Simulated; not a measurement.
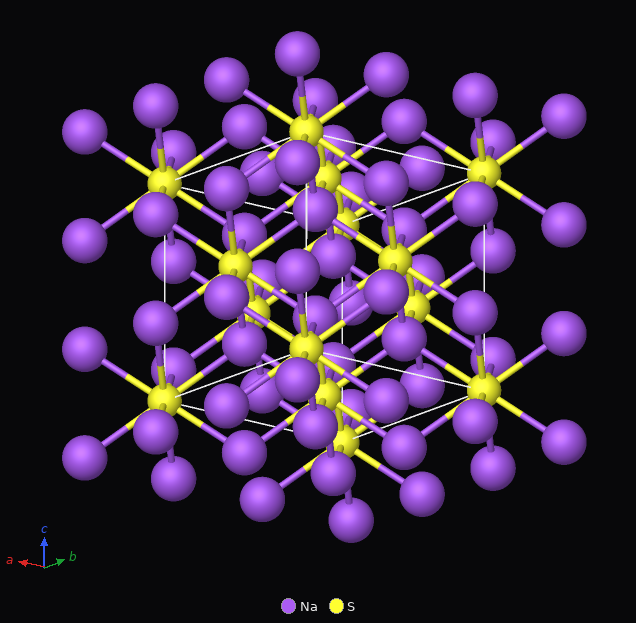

Drawn in the ball-and-stick manner and seen from a general direction. The wireframe shows the conventional unit cell. Every bond is drawn to its end, so some atoms lie outside the box.

Pairs joined by sticks: Na–S up to 3.52 Å (cut-off distances).

The composition is Na2S.

**Which textbook structure type do you recognise?**

Antifluorite.

**What lies around Na?**

Each Na has four S in a tetrahedral arrangement.

**What are the neighbours of S?**

Each S has eight Na in a cubic arrangement.

**In how many dimensions do the bonds extend?**

The bonds build a three-dimensional framework.

The cell started as a structure as deposited in the Crystallography Open Database. Earlier steps of the study may have refined or changed the cell and positions. A calculation with the program used it as input.

The run behind this (3 atoms in its input) needed 24 s of wall time on 2 threads (processor not recorded). Command: `dft run input.yaml --threads 2 --pin off --max-ram 2211MiB --backend cpu --events-out ev --progress --plain --runs-dir out`. The program was a development build.
